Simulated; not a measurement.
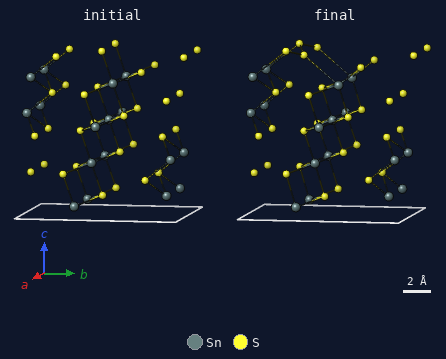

The structure of a slab of composition SnS2 (cut from the P6_3mc phase) before (left) and after (right) a relaxation, at one scale.

The picture is a ball-and-stick view of the 2 × 1 repeat of the cell, outlined in the plane, without the vacuum (origin shifted), seen slightly off an axis.

Case: (1 0 1) slab, atoms relaxed. The slab is the (1 0 1) face of SnS2.

The calculation used an electronic-structure code, DFT PBE+D3(BJ), scalar-relativistic, plane waves, PAW.

Input
```yaml
crystal:
  lattice:
    - [3.6685057156, 0.0, 0.0]
    - [-1.8342528578, 12.0780132278, 0.0]
    - [0.0, 0.0, 26.6275022298]
  atoms:
    - { symbol: Sn, position: [0.9648506425, 0.9297012849, 0.28166367] }
    - { symbol: Sn, position: [0.2206165466, 0.4412330931, 0.3008489646] }
    - { symbol: S, position: [0.5355070482, 0.0710140964, 0.3054105592] }
    - { symbol: S, position: [0.6731350327, 0.3462700654, 0.3538157315] }
    - { symbol: S, position: [0.3028047605, 0.605609521, 0.3629664431] }
    - { symbol: S, position: [0.9289009368, 0.8578018736, 0.3730010262] }
    - { symbol: Sn, position: [0.4994460671, 0.9988921343, 0.3967754379] }
    - { symbol: Sn, position: [0.7552119712, 0.5104239425, 0.4159607326] }
    - { symbol: S, position: [0.0701024728, 0.1402049457, 0.4205223271] }
    - { symbol: S, position: [0.2077304573, 0.4154609147, 0.4689274995] }
    - { symbol: S, position: [0.8374001852, 0.6748003704, 0.4780782111] }
    - { symbol: S, position: [0.4634963615, 0.9269927229, 0.4881127941] }
    - { symbol: Sn, position: [0.0340414918, 0.0680829836, 0.5118872059] }
    - { symbol: Sn, position: [0.2898073959, 0.5796147918, 0.5310725005] }
    - { symbol: S, position: [0.6046978975, 0.209395795, 0.535634095] }
    - { symbol: S, position: [0.742325882, 0.484651764, 0.5840392674] }
    - { symbol: S, position: [0.3719956098, 0.7439912197, 0.593189979] }
    - { symbol: S, position: [0.9980917861, 0.9961835722, 0.6032245621] }
    - { symbol: Sn, position: [0.5686369165, 0.1372738329, 0.6269989738] }
    - { symbol: Sn, position: [0.8244028206, 0.6488056411, 0.6461842685] }
    - { symbol: S, position: [0.1392933222, 0.2785866443, 0.650745863] }
    - { symbol: S, position: [0.2769213067, 0.5538426133, 0.6991510354] }
    - { symbol: S, position: [0.9065910345, 0.813182069, 0.708301747] }
    - { symbol: S, position: [0.5326872108, 0.0653744216, 0.71833633] }
basis:
  ecutwfc: 420
kpoints:
  mp_grid: { grid: [7, 3, 1] }
hamiltonian:
  xc: pbe
  dispersion: d3bj
scf:
  occupations: { method: gaussian, width: 0.05 }
output:
  forces: true
  eigenvalues: true
relax:
  adjacent_minimum: "off"
  f_tol: 0.02
  max_steps: 60
efield:
  axis: 3
  dipole_correction: true
  ramp_width: 0.04
```

Command:
```bash
dft run input.yaml --threads 2 --pin off --max-ram 5120MiB --backend cpu --events-out ev --progress --plain --runs-dir out
```

Summarise the run.

Answer. The run was cut off at its time limit before the relaxation converged, so the last structure is only a point on the way. Over 16 accepted moves (17 points after the start) the energy falls by 3.639 eV per cell of the calculation. The largest force component goes from 0.79 to 0.061 eV/Å. The line search rejected the trial step at point 9 of the run, counted from 0. S24 moves most relative to the structure's centre: 1.67 Å at 77° to the normal (−c side). By element the largest moves are S 1.67 Å, Sn 0.25 Å. The lattice vectors keep their values. Among the contacts that change: S23–S24 3.566 → 2.100 Å, Sn19–S24 2.582 → 3.478 Å, Sn20–S23 2.584 → 3.330 Å, Sn19–S21 2.584 → 2.469 Å. New near contacts form: S23–S24 (3.57 → 2.10 Å), S23–S24 (3.57 → 2.12 Å). Among the angles between lasting bonds that change: S18–Sn19–S21 179.9° → 161.9°, S17–Sn20–S22 179.9° → 163.2°, S15–Sn19–S21 90.4° → 106.6°. The run took 73 min on 2 threads of Intel(R) Xeon(R) Processor @ 2.50GHz (Skylake/Cascade Lake) (shared host), peak memory 2.7 GiB.
